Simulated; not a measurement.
# CO2: what the fields show

```
O C
1.0
     3.89446    0.00000    0.00000
     0.00000    3.89446    0.00000
     0.00000    0.00000    5.92817
O C
8 4
Direct
  0.33043 0.25000 0.62500
  0.83043 0.75000 0.12500
  0.16957 0.25000 0.12500
  0.66957 0.75000 0.62500
  0.25000 0.66957 0.37500
  0.75000 0.16957 0.87500
  0.75000 0.33043 0.37500
  0.25000 0.83043 0.87500
  0.00000 0.00000 0.00000
  0.50000 0.50000 0.50000
  0.00000 0.50000 0.25000
  0.50000 0.00000 0.75000
```

Space group I-42d; a cell that goes back to a database of computed crystals (as listed there, or changed since), not necessarily the ambient phase.

These are results of an electronic-structure code, Kohn-Sham DFT of a periodic cell, PBEsol, built-in PAW, not measurements.

Core electrons are frozen (PAW), and the valence fields are smoothed inside the atomic spheres.

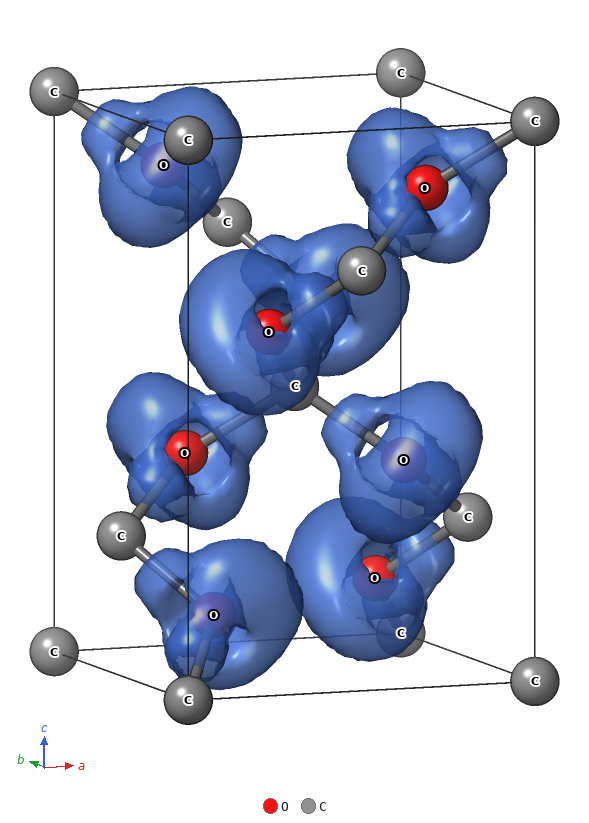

Figure 1. Isosurface of the electron localisation function at 0.75 (blue), seen slightly off an axis. Only the valence region is drawn (cores and ρ < 0.01 e/Å³ removed). Sticks mark near contacts.

> What do the ELF domains correspond to?

The ELF exceeds this value in eight regions on O in which the atom's valence shell and bonds are merged, counted in one cell of 12 atoms. Any copies at cell faces, edges or corners count once.


C–O (1.39 Å): the ELF peaks at about 0.85 between the atoms, as expected for a shared but strongly polarised pair.

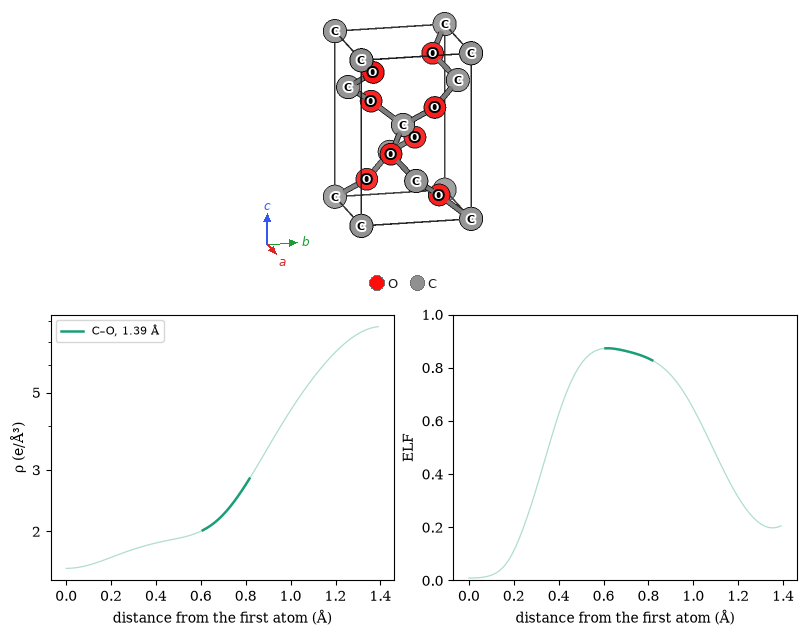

Figure 2. Valence electron density and ELF along straight lines between neighbouring atoms. Thin, pale parts lie inside the atomic spheres. The structure is drawn too.

> What can be read from the curves?

C–O (1.39 Å): ρ is about 2.2 e/Å³ halfway; the ELF peaks at about 0.85 between the atoms (a polar covalent bond).

> Does the calculation make it a metal, or give it a gap?

It is gapped, with a Kohn–Sham gap of 7.7 eV on the k-point mesh (the band edges may lie off the mesh, which would make the gap smaller).

Cost: the PBEsol cell relaxation behind this (6 atoms in its input) took 29 s (wall time) on 2 threads of AMD EPYC 7R43 (Zen 3), with a peak memory of 0.43 GiB. The command was `dft run input.yaml --threads 2 --pin off --max-ram 5632MiB --backend cpu --events-out ev --progress --plain --runs-dir out`. The host was shared, so the time is rough. The program was a development build.
